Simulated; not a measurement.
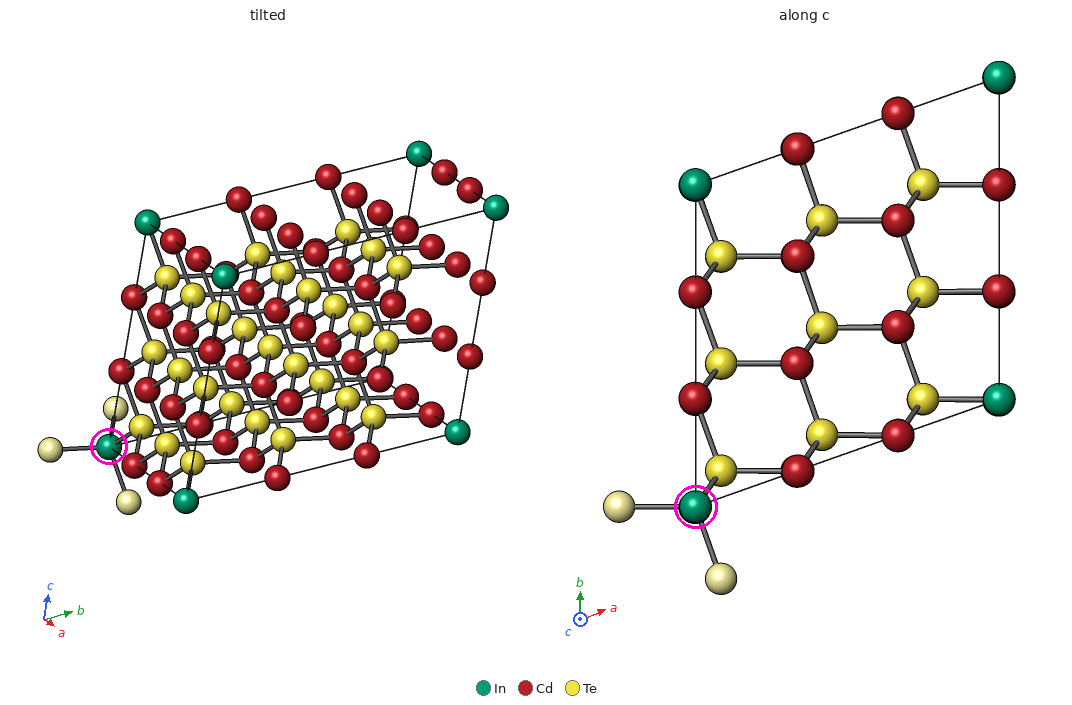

Shown here is a ball-and-stick view of the crystal, taken slightly off an axis and along the c axis. Thin lines show the simulation cell, with boundary atoms drawn in all their periodic places. The neighbours of the ringed atom that lie outside the box are added in fainter colours.

Edges and angles: a = 13.322 Å, b = 13.322 Å, c = 13.322 Å, α = 60.00°, β = 60.00°, γ = 60.00°.

The composition is Cd$_{26}$InTe$_{27}$.

Which Bravais lattice does it have?

Face-centred cubic.

Identify the circled atom and its coordination.

It is the only indium atom in the cell, bonded to four Te in a tetrahedral arrangement at about 2.7 Å.

What is Cd bonded to?

Each Cd has four Te in a tetrahedral arrangement at about 2.7 Å.

How far does the bonding extend?

The bonds build a three-dimensional framework.

Starting structure: a structure as deposited in the Crystallography Open Database, repeated into a supercell with a point defect put in. The atoms were relaxed in a fixed cell with DFT, PBE, plane-wave PAW, scalar-relativistic, frozen cores.

At this level of theory the cell isn't at rest (compressed, at 8 GPa), so its distances can differ from those at equilibrium, the more so the softer the solid.

The run behind this (54 atoms in its input) needed 2.5 min of wall time on 4 threads of Intel Xeon 6975P-C (Granite Rapids), with a peak memory of 5.9 GiB. Command: `dft run input.yaml --threads 4 --pin off --max-ram 8192MiB --backend cpu --events-out ev --progress --plain --runs-dir out`. The host was shared, so the time is rough. The program was a development build.
